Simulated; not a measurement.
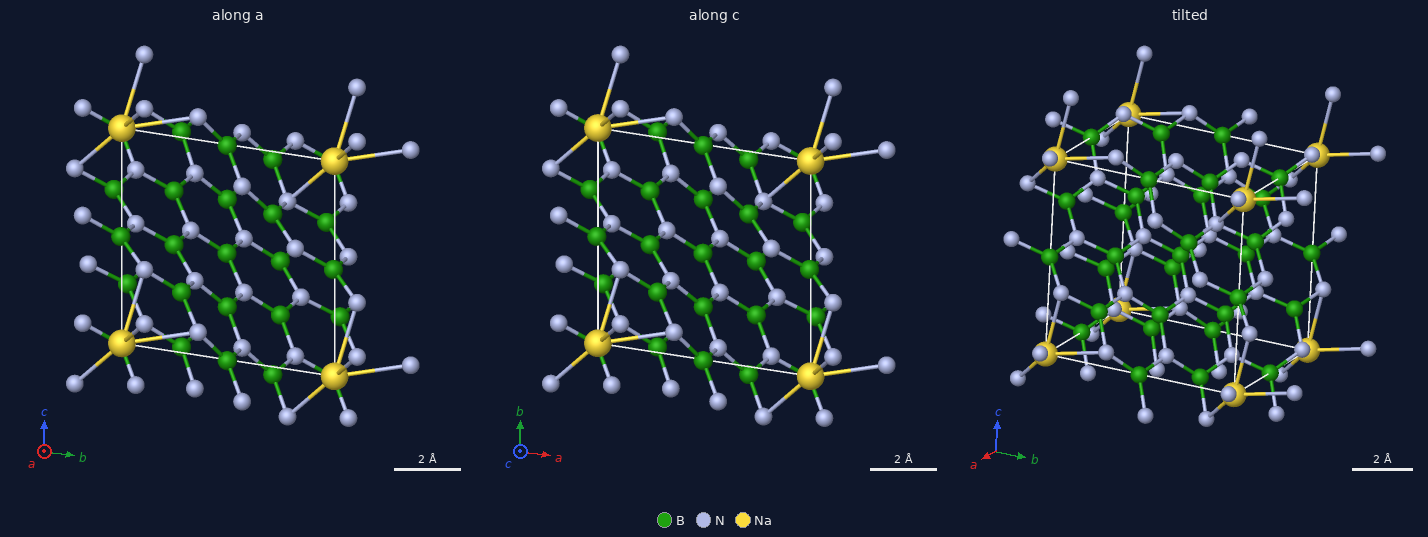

Ball-and-stick representation of a periodic structure, projected along the a axis, along the c axis and slightly off an axis. The frame is the simulation cell; atoms at its boundary are shown with their periodic copies. Some atoms of the next cells are drawn as well. Cell: a = 6.660 Å, b = 6.660 Å, c = 6.660 Å, α = 97.63°, β = 97.63°, γ = 97.63°.

Characterise what is shown.

Composition: NaB$_{16}$N$_{16}$. The cell holds 33 atoms (1 Na, 16 B, 16 N), Z = 1.

Starting structure: a structure listed in the Materials Project, repeated into a supercell with a point defect put in. The cell was then strained or its atoms displaced on purpose. The atoms were relaxed in a fixed cell with DFT PBE+D3(BJ), scalar-relativistic, plane waves, PAW.

Run time: the PBE+D3(BJ) relaxation behind this (33 atoms in its input) took 19 s of wall time on 4 threads of AMD EPYC 9R45 (Zen 5), with a peak memory of 0.9 GiB. The host was shared, so the time is rough. The program was a development build.
